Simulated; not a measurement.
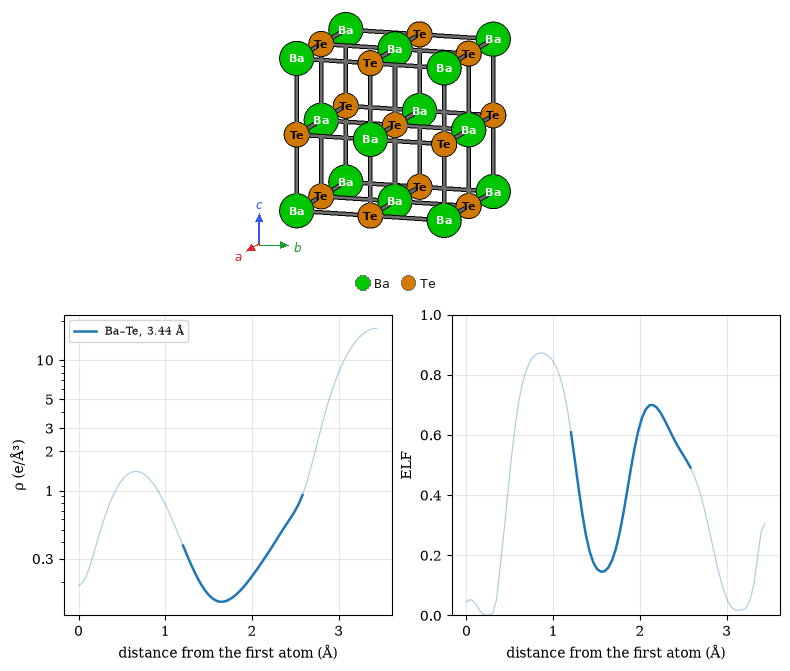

Figure 1: BaTe. Valence charge density (pseudo) and electron localisation function along straight lines between neighbouring atoms. Thin, pale parts lie inside the atomic spheres. The structure is drawn too.

Space group Fm-3m; changed on purpose from its base cell (mode 4 frozen in at +0.000 Å, equal normal strain along x, y and z -0.0083).

The calculation used DFT PBEsol, scalar-relativistic, plane waves, PAW.

The density is the valence pseudo-density of a PAW calculation; it isn't the true density close to the nuclei.

### What can be read from the curves?

Ba–Te (3.44 Å): the density is about 0.14 e/Å³ at the midpoint; the ELF peaks at about 0.70 in the valence shell of Te, 1.3 Å from its nucleus, and drops to about 0.15 between the two atoms: no shared electron pair shows on this line.

Cost: the PBEsol single point behind this (2 atoms in its input) took 7.1 s on one thread of Arm Neoverse N1, with a peak memory of 0.36 GiB. The host was shared, so the time is rough. The program was a development build.
